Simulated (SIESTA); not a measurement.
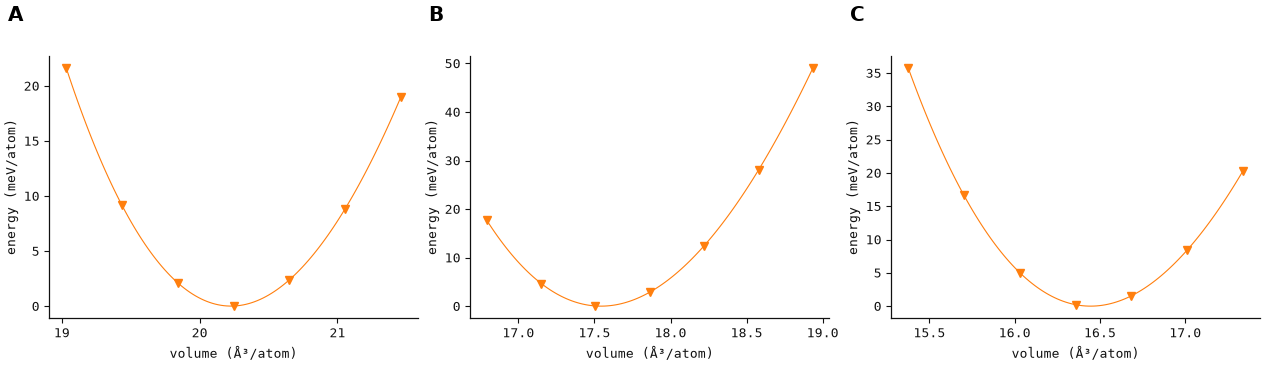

Each panel shows the energy against volume for one of these solids: AlP, F-43m (No. 216); La₂O₃, P-3m1 (No. 164); MoS₂, P6_3/mmc (No. 194).

How it was computed, with SIESTA 5.4.2: DFT in numerical atomic orbitals with pseudopotentials, no spin polarisation; energies at scaled volumes of the given cell, shape and fractions fixed, counted from the fit's minimum, third-order Birch-Murnaghan fit. Level: LDA.

**Which panel belongs to which solid?**

A is AlP (energy from 0.00 meV/atom to 21.64 meV/atom, V0 20.23 Å³/atom, B0 89 GPa); B is MoS₂ (energy from 0.03 meV/atom to 49.09 meV/atom, V0 17.54 Å³/atom, B0 163 GPa); C is La₂O₃ (energy from 0.19 meV/atom to 35.78 meV/atom, V0 16.45 Å³/atom, B0 147 GPa).

For AlP, limits of the calculation: mulliken charges of long orbitals.

For La₂O₃, limits of the calculation: mulliken charges of long orbitals; potentials made for another functional; the atomic fractions, and in a volume scan the shape, are frozen while scaling, which makes layered, chain and framework solids too stiff.

For MoS₂, limits of the calculation: mulliken charges of long orbitals; the atomic fractions, and in a volume scan the shape, are frozen while scaling, which makes layered, chain and framework solids too stiff.

Time and hardware: 3 timed runs behind this (LDA equation of state; inputs of 2 to 6 atoms) took 3.9 to 39 min of wall time each, on one thread of various AMD EPYC and Intel Xeon processors. The hosts were shared, so the times are rough.
